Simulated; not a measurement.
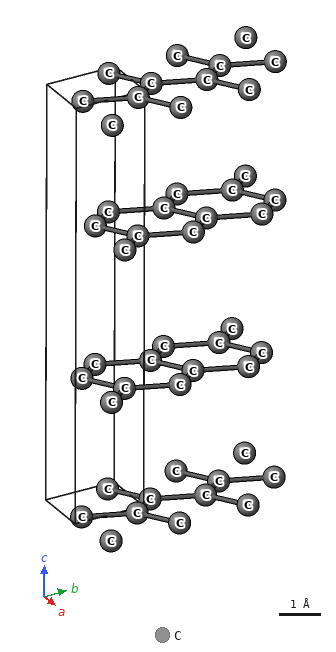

Reference structure: a symmetric starting cell of C. A ball-and-stick model of the conventional cell (3 times the calculation's cell), repeated 2 × 3 × 1 with one cell outlined, seen slightly off an axis. Lengths and directions refer to the drawn axes.

The calculation used DFT PBE, scalar-relativistic, plane waves, PAW. Settings: plane-wave cutoff 420 eV; k-point mesh 16 × 16 × 10; occupations gaussian; smearing width 0.05 eV; no spin polarisation.

The variant: The cell is strained by +5.0 % along [1 1 0], +1.6 % along [2 −2 1], −9.6 % along [3 −3 −1] (volume −3.5 %) and atoms are displaced by 0.14 Å relative to the cell: C2 0.14 Å along [−3 3 2]. No relaxation follows. The starting cell wasn't computed here and needn't be at equilibrium, so the pressure needn't be due to the change alone.

Input file:
```yaml
crystal:
  lattice:
    - [2.022017952, -1.2898562387, 0.1167686117]
    - [2.022017952, 1.2898562387, 0.1167686117]
    - [-1.1185353412, 0.0, 3.321207365]
  atoms:
    - { symbol: C, position: [0.8410172221, 0.8410172221, -0.0357573391] }
    - { symbol: C, position: [0.1589827779, 0.1589827779, 1.0357573391] }
basis:
  ecutwfc: 420
kpoints:
  mp_grid: { grid: [16, 16, 10] }
hamiltonian:
  xc: pbe
scf:
  occupations: { method: gaussian, width: 0.05 }
output:
  forces: true
  stress: true
  eigenvalues: true
```

Command:
```bash
dft run input.yaml --threads 1 --pin off --max-ram 1331MiB --backend cpu --events-out ev --progress --plain --runs-dir out
```

> Predict the response.

Some distances before and after: C–C 1.418 → 1.246 to 1.539 Å. The space group stays C2/m (No. 12). The pressure is 21.5 GPa (not all of it need come from the change, since the unchanged cell can be under pressure at this level too). The principal stresses (compression positive) are 102.4 GPa roughly along [1 −1 0], −7.6 GPa along [1 −1 −1], −30.2 GPa along [1 1 0]. The largest forces, 11 eV/Å, act on C1 and C2; on C2 it points roughly along [1 −1 0]. The forces mostly point back along the displacements (cosine −0.70).

Drawn alike, the variant:

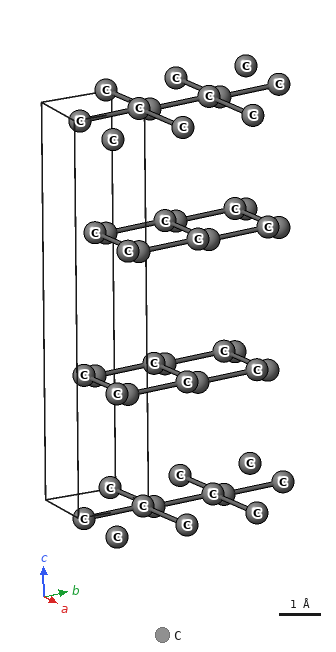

Timing: the PBE single point behind this (2 atoms in its input) took 11 s on one thread (processor not recorded). The program was a development build.
